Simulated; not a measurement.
Consider SiC.

Input

```
crystal:
  lattice:
    - [3.0941201807, 0.0, 0.0]
    - [-1.5470600903, 2.6795866789, 0.0]
    - [0.0, 0.0, 10.1293391985]
  atoms:
    - { symbol: Si, position: [0.652671971, 0.3053439421, 0.9378441878] }
    - { symbol: Si, position: [0.347328029, 0.6946560579, 0.4378441878] }
    - { symbol: Si, position: [0.006291384, 0.012582768, 0.6878995565] }
    - { symbol: Si, position: [-0.006291384, -0.012582768, 0.1878995565] }
    - { symbol: C, position: [0.670946507, 0.3418930141, 0.7498074459] }
    - { symbol: C, position: [0.329053493, 0.6581069859, 0.2498074459] }
    - { symbol: C, position: [0.0138868315, 0.0277736629, 0.5004478098] }
    - { symbol: C, position: [-0.0138868315, -0.0277736629, 0.0004478098] }
basis:
  ecutwfc: 420
kpoints:
  mp_grid: { grid: [12, 12, 4] }
hamiltonian:
  xc: pbe
scf:
  occupations: { method: gaussian, width: 0.05 }
output:
  forces: true
  stress: true
  eigenvalues: true
  write_density: true
  write_potential: true
  elf: true
  volumetric_format: npy
```

Launched as:

```sh
dft run input.yaml --threads 2 --pin off --max-ram 5120MiB --backend cpu --events-out ev --progress --plain --runs-dir out
```

Below, planes, directions and counts refer to the conventional cell (a = 3.09 Å, b = 5.36 Å, c = 10.13 Å, α = 90.00°, β = 90.00°, γ = 90.00°).

Space group Cmc2₁; a cell that goes back to a database of computed crystals (as listed there, or changed since), not necessarily the ambient phase.

These are results of an electronic-structure code, DFT PBE, scalar-relativistic, plane waves, PAW, not measurements.

Q: What can the converged valence pseudo-density and electron localisation function tell about the bonding?

A: Si–C (1.91 Å): the density is about 0.86 e/Å³ at the midpoint; the ELF peaks at about 0.95 between the atoms: a shared electron pair.

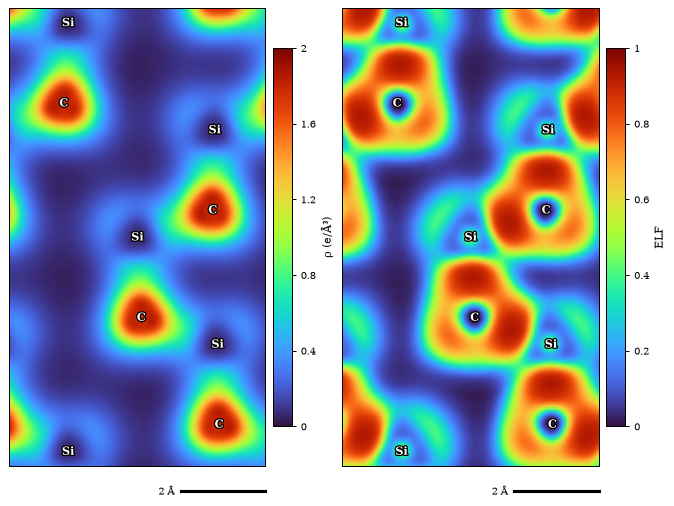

Computed valence pseudo-density and electron localisation function on the (100) plane of the conventional cell, in this order. 

In a PAW calculation such maps are meaningful between the atoms, not at the nuclei.

Cost: the PBE single point behind this (8 atoms in its input) needed 6.4 s of wall time on 2 threads of Intel Xeon 6975P-C (Granite Rapids), with a peak memory of 0.52 GiB. The host was shared with other jobs. The program was a development build.
